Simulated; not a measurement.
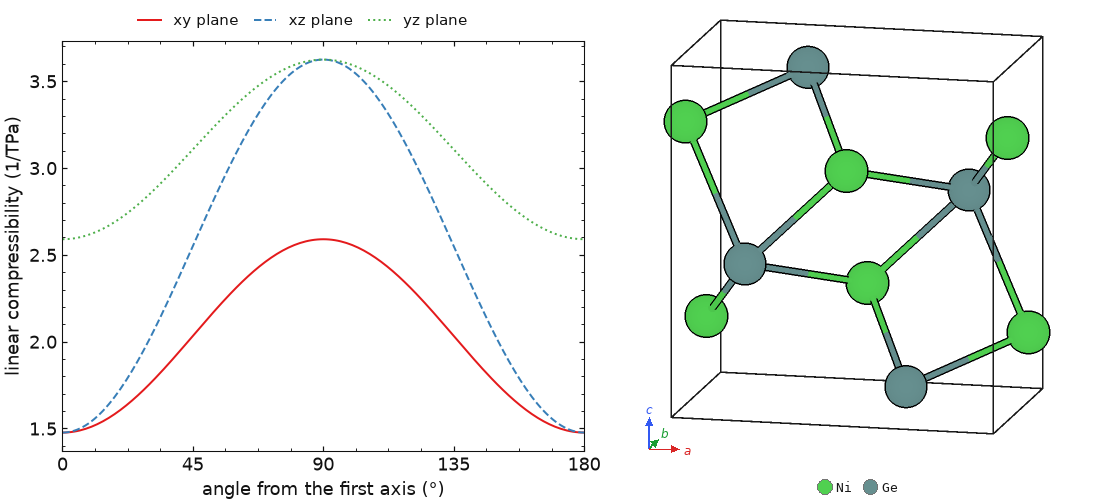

The plot gives the computed linear compressibility under hydrostatic pressure as a function of direction in the xy, xz and yz planes for NiGe, space group Pnma (No. 62). The cell is drawn beside the plot.

Structure:
```
CELL_PARAMETERS angstrom
5.37824 0.00000 0.00000
0.00000 3.49091 0.00000
0.00000 0.00000 5.86193
ATOMIC_POSITIONS crystal
Ni 0.99430 0.75000 0.19144
Ni 0.00570 0.25000 0.80856
Ni 0.50570 0.25000 0.69144
Ni 0.49430 0.75000 0.30856
Ge 0.80969 0.75000 0.58736
Ge 0.19031 0.25000 0.41264
Ge 0.69031 0.25000 0.08736
Ge 0.30969 0.75000 0.91264
```

Computed with an electronic-structure code: elastic stress-strain coefficients at zero temperature from small strains of the given cell, Voigt order xx yy zz yz xz xy, Cartesian axes of the cell vectors; plane waves with PAW datasets, Γ-centred k mesh. Level: PBE, no spin polarisation.

```tsv
setting	value
wave cutoff	420 eV
k mesh	8×12×8
occupations	Fermi–Dirac
smearing width	0.15 eV
ions	relaxed
strain amplitude	0.005
```

Question: How much does each axis shrink under pressure?

Answer: The linear compressibility is 1.48, 2.59 and 3.62 1/TPa along x, y and z.

Note: metal sensitive to the k mesh; no spin polarisation, a magnetic state may lie lower.

The computed values:

Stiffness matrix C (GPa), Voigt order:
```json
{"": "xx", "xx": "196.2", "yy": "136.0", "zz": "98.9", "yz": "0.0", "xz": "0.0", "xy": "0.0"}
{"": "yy", "xx": "135.9", "yy": "168.9", "zz": "99.9", "yz": "0.0", "xz": "0.0", "xy": "0.0"}
{"": "zz", "xx": "98.8", "yy": "99.8", "zz": "164.3", "yz": "0.0", "xz": "0.0", "xy": "0.0"}
{"": "yz", "xx": "0.0", "yy": "0.0", "zz": "0.0", "yz": "62.5", "xz": "0.0", "xy": "0.0"}
{"": "xz", "xx": "0.0", "yy": "0.0", "zz": "0.0", "yz": "0.0", "xz": "100.7", "xy": "0.0"}
{"": "xy", "xx": "0.0", "yy": "0.0", "zz": "0.0", "yz": "0.0", "xz": "0.0", "xy": "102.2"}
```

Time and hardware: the PBE elastic-constant run behind this (8 atoms in its input) took 28 min (wall time) on 4 threads of Intel Xeon Platinum 8259CL (Skylake/Cascade Lake), with a peak memory of 2.3 GiB. Launch command: `dft run input.yaml --threads 4 --pin off --max-ram 8192MiB --backend cpu --events-out ev --progress --plain --runs-dir out`. The host was shared, so the time is rough. The program was a development build.
